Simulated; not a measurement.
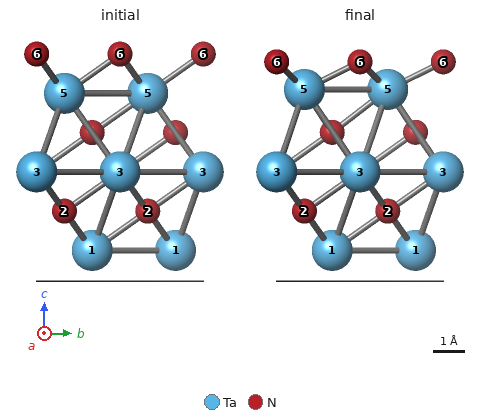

The structure of a slab of composition TaN (cut from the Fm-3m phase) before (left) and after (right) a constrained relaxation, at one scale.

The picture is a ball-and-stick view of the 2 × 2 repeat of the cell, outlined in the plane, without the vacuum, seen along the a axis.

Case: clean slab, lower half held. The slab is the (1 1 1) face of TaN. 3 atoms are held fixed.

All numbers below come from DFT r2SCAN, scalar-relativistic, plane waves, PAW. Set-up: plane-wave cutoff 500 eV; k-point mesh 9 × 9 × 1; occupations gaussian; smearing width 0.1 eV; no spin polarisation; dipole correction; atoms relaxed in a fixed cell; force threshold 0.03 eV/Å; at most 70 steps.

Q: What changed between the two?

A: The energy falls by 1.109 eV per cell of the calculation in 4 geometry steps. Largest force component left free by the constraints: 6 eV/Å at the start, 0.0051 eV/Å at the end. An N atom moves most: 0.25 Å along the normal (−c). Largest moves by element: N 0.25 Å, Ta 0.13 Å. The cell stays as it was. Some distances before and after: N–Ta 2.198 → 2.005 Å, Ta–Ta 3.109 → 3.212 Å, N–Ta 2.198 → 2.268 Å. Bond angles that change, for instance: Ta–N–Ta 90.0° → 101.7°, Ta–N–Ta 90.0° → 86.5°, Ta–N–Ta 180.0° → 177.8°.

Cost: a run of the r2SCAN relaxation behind this (6 atoms in its input) took 61 s of wall time on 2 threads of Arm Neoverse V1, with a peak memory of 0.83 GiB. Launch command: `dft run input.yaml --threads 2 --pin off --max-ram 5120MiB --backend cpu --events-out ev --progress --plain --runs-dir out`. The host was shared with other jobs. The program was a development build.
